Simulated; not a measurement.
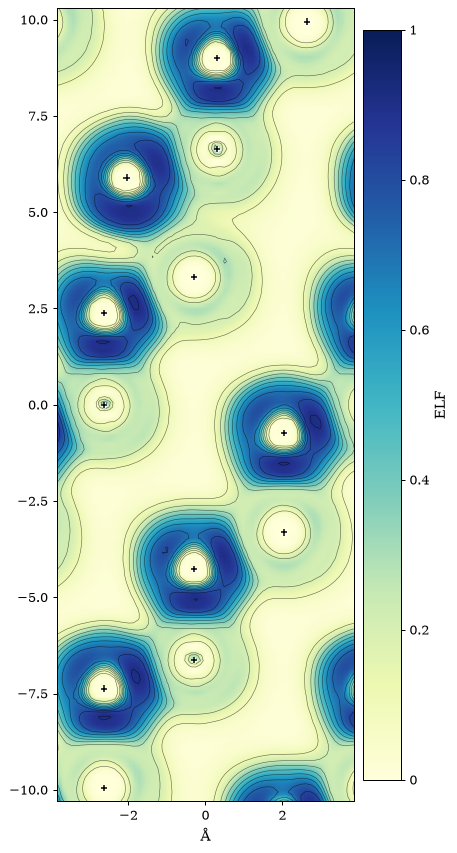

The ELF on a plane through atoms (crosses mark nuclei in the plane).

These are results of DFT LDA, scalar-relativistic, plane waves, PAW, not measurements.

Candidates:
A. Li3Sb, a = 6.38 Å, b = 6.38 Å, c = 6.38 Å, α = 90.00°, β = 90.00°, γ = 90.00°. Space group Fm-3m.
B. InGaP2, a = 7.02 Å, b = 4.05 Å, c = 19.98 Å, α = 90.00°, β = 95.04°, γ = 90.00°. Space group Cm; a cell that goes back to a database of computed crystals (as listed there, or changed since), not necessarily the ambient phase; not relaxed (largest force 0.8 eV/Å); computed pressure about −4 GPa in this cell.

> Which candidate gave the map?

Candidate B: InGaP2 on the (010) plane of the conventional cell, which holds In, Ga and P. Ga–P (2.38 Å): the ELF peaks at about 0.90 in the valence shell of P, 0.7 Å from its nucleus, and is about 0.75 at the midpoint. In–P (2.52 Å): the ELF peaks at about 0.90 in the valence shell of P, 0.8 Å from its nucleus, and is about 0.55 at the midpoint.

Cost: of two timed runs behind this (LDA single point; inputs of 4 to 12 atoms), the shorter needed 70 s of wall time and the longer 95 s, on 1 to 2 threads of Arm Neoverse V1 or Intel Xeon at 2.5 GHz (Skylake/Cascade Lake). The hosts were shared, and the program was a development build.
